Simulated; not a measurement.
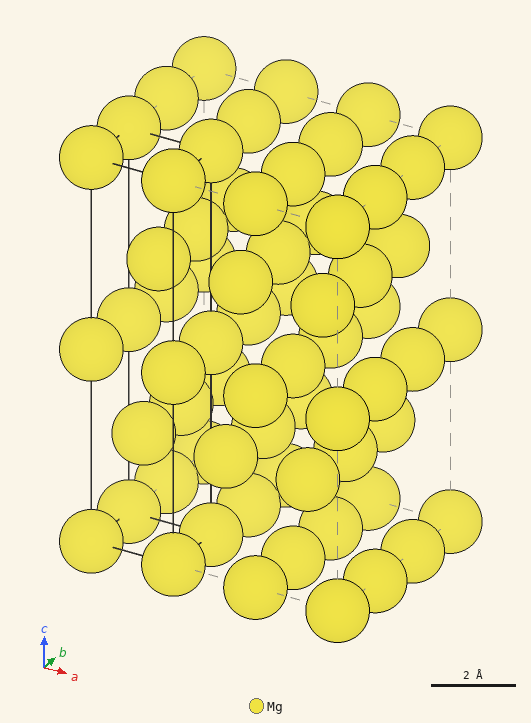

An orthographic spheres-only view of the structure, slightly off an axis. The solid frame is a single conventional unit cell within a 3×3×1 block. Cell: a = 2.926 Å, b = 2.926 Å, c = 9.491 Å, α = 90.00°, β = 90.00°, γ = 120.00°.

What structure is drawn here?

The element is magnesium. It belongs to space group P6_3/mmc (No. 194) and has a primitive hexagonal lattice. It adopts the structure known as double hexagonal close-packed (α-La type). The cell holds four atoms. Mg is coordinated by twelve Mg at about 2.9 Å.

It goes back to a structure listed in the Materials Project. It was relaxed with the program, DFT PBEsol, scalar-relativistic, plane waves, PAW under a constraint or pressure on the cell, so some stress remains.

At this level of theory the cell isn't at rest (compressed, at 15 GPa), so its distances can differ from those at equilibrium, the more so the softer the solid.

Cost: the run behind this (4 atoms in its input) took 30 s on one thread of Intel Xeon Platinum 8488C (Sapphire Rapids), with a peak memory of 0.51 GiB. The host was shared with other jobs. The program was a development build.
